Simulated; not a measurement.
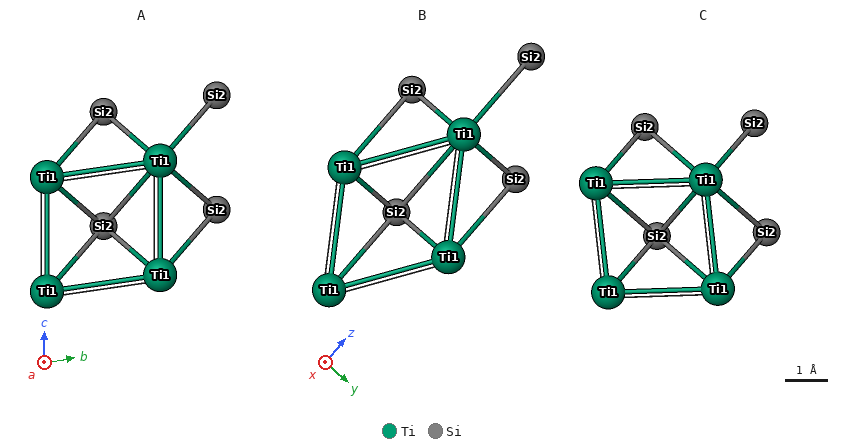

Crystalline TiSi (Cmmm): the ratio of the cell's length along z to its lengths across, counted as 1 for the reference, is changed at fixed volume (a c/a path), with the atoms kept at their fractional coordinates. x, y and z are the Cartesian axes of the input. Style: ball-and-stick. Shown: the cell of the calculation, repeated 2 × 2 × 2 with one cell outlined, along the a axis.

All numbers below come from an electronic-structure code, DFT PBE, scalar-relativistic, plane waves, PAW. (plane-wave cutoff 420 eV; k-point mesh 18 × 24 × 24; occupations gaussian; smearing width 0.15 eV; no spin polarisation). Energies (free energies at the smearing named) are counted from the relaxed crystal.

Order these geometries by energy, lowest first.

Lowest first: A (the relative ratio 1.00, 0.0 meV/atom), C (the relative ratio 0.80, 51.1 meV/atom), B (the relative ratio 1.30, 222.2 meV/atom). Over the whole scan: of the computed points the lowest is at the relative ratio 1.00, 0.0 meV/atom. At the ends of the scan the energy is 51.1 meV/atom (0.80) and 222.2 meV/atom (1.30). The distortion keeps the space group Cmmm. At the relative ratio 1.30 the cell of the drawing goes a 3.818 → 3.499 Å, b 2.780 → 3.009 Å, c 2.780 → 3.009 Å, α 81.7° → 67.3°.

Run times: 9 of the runs behind this (PBE single point; inputs of 2 atoms) took 27 to 39 s of wall time each (median 34 s), on one thread of Arm Neoverse V2. Launch command: `dft run input.yaml --threads 1 --pin off --max-ram 2560MiB --backend cpu --events-out ev --progress --plain --runs-dir out`. The hosts were shared, so the times are rough. The program was a development build.
